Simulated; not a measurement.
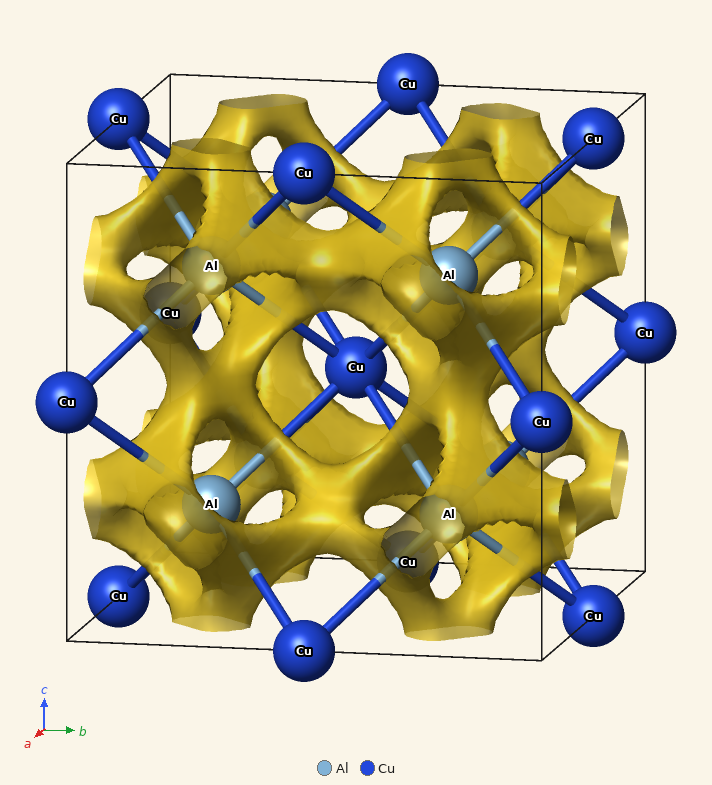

*Al₂Cu. Isosurface of the ELF at 0.6 (yellow), seen slightly off an axis. Core shells and regions of very low density are left out. Sticks mark near contacts.*

Space group Fm-3m; a cell that goes back to a database of computed crystals (as listed there, or changed since), not necessarily the ambient phase; computed pressure about 15 GPa in this cell; computed without spin polarisation.

Method: DFT LDA, scalar-relativistic, plane waves, PAW.

In a PAW calculation such maps are meaningful between the atoms, not at the nuclei.

Question: Describe the localisation domains.

Answer: The surface consists of one network that runs through the whole crystal, counted in one cell of 12 atoms. Any copies at cell faces, edges or corners count once. Profiles from the grid: Al–Cu (2.37 Å): the ELF peaks at about 0.65 between the atoms.

Question: Does the calculation give a band gap?

Answer: It is gapless in this calculation (a metal or semimetal).

Time and hardware: the LDA cell relaxation behind this (3 atoms in its input) took 44 s on one thread of Arm Neoverse V1, with a peak memory of 0.38 GiB. The host was shared with other jobs. The program was a development build.
